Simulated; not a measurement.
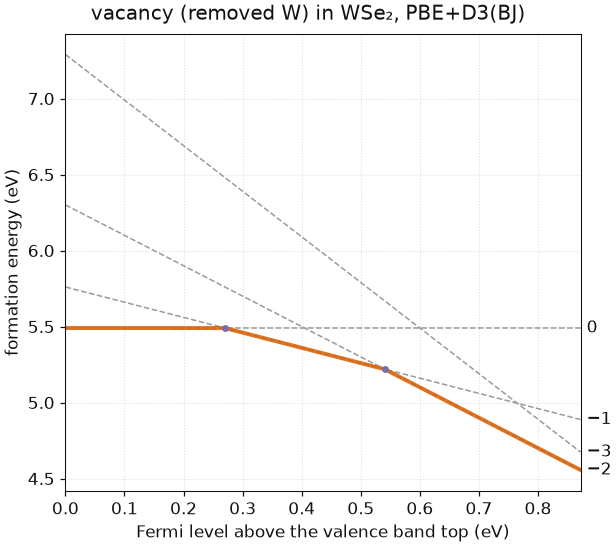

The plot gives the computed formation energy of each charge state against the Fermi level for vacancy (removed W) in WSe₂. The thick line follows the lowest charge state; the axis spans the host's computed gap.

Cell as given: a = 3.279 Å, b = 3.279 Å, c = 12.793 Å, α = 90.00°, β = 90.00°, γ = 120.00°; 6 atoms.

How it was computed, with an electronic-structure code: charge states of a point defect in a periodic supercell, each relaxed, energies over the elements' standard states with the Fermi level at the host's valence band top, point-charge and potential alignment terms added, no band filling term, levels over that top; plane waves with PAW datasets; energies extrapolated to zero smearing. Level: PBE with D3(BJ), allowed.

```csv
setting,value
host atoms in supercell,42
wave cutoff,420 eV
k mesh,2×2×2
occupations,Gaussian
smearing width,0.01 eV
k shift,"(0, 0, 0) (mesh steps)"
start displacement,0 Å
defect kind,vacancy
removed element,W
added element,none
defect place,"(0.6667, 0.3333, 0.25) (fraction of the host cell vector)"
host gap,0.872 eV
static dielectric xx yy zz,"(15.76, 15.76, 8.22)"
```

Question: Where do the charge transition levels lie?

Answer: The stable charge changes at 0.27 eV (0/−1) and 0.54 eV (−1/−2) above the valence band top.

Question: Which charge is stable in p-type, intrinsic and n-type conditions?

Answer: Of the charges run, the lowest is 0 at the valence band top, −1 at mid-gap and −2 at the conduction band bottom, 0.87 eV higher.

Question: What is the formation energy at mid-gap?

Answer: With the Fermi level at mid-gap the formation energy is 5.3 eV against the elements' standard states.

Caveats: a crossing between the sampled k points may be missed; charged cell in a neutralising background; coarse k mesh; fractional moment from partly filled bands; narrow smearing for a metal; small supercell; structure snapped to symmetry; symmetry that the supercell leaves at the site kept.

Wall times, where recorded: PBE+D3(BJ) single point (42 atoms), 11 s on 4 threads of Intel Xeon 6975P-C (Granite Rapids); PBE+D3(BJ) relaxation (2 runs, 41 atoms), 11 min each on 4 threads of Arm Neoverse V1. Launch command: `dft run input.yaml --threads 4 --pin off --max-ram 10240MiB --backend cpu --events-out ev --progress --plain --runs-dir out`. The times give a sense of scale, and aren't a controlled comparison. The machines were shared, so the times are rough. The program was a development build.
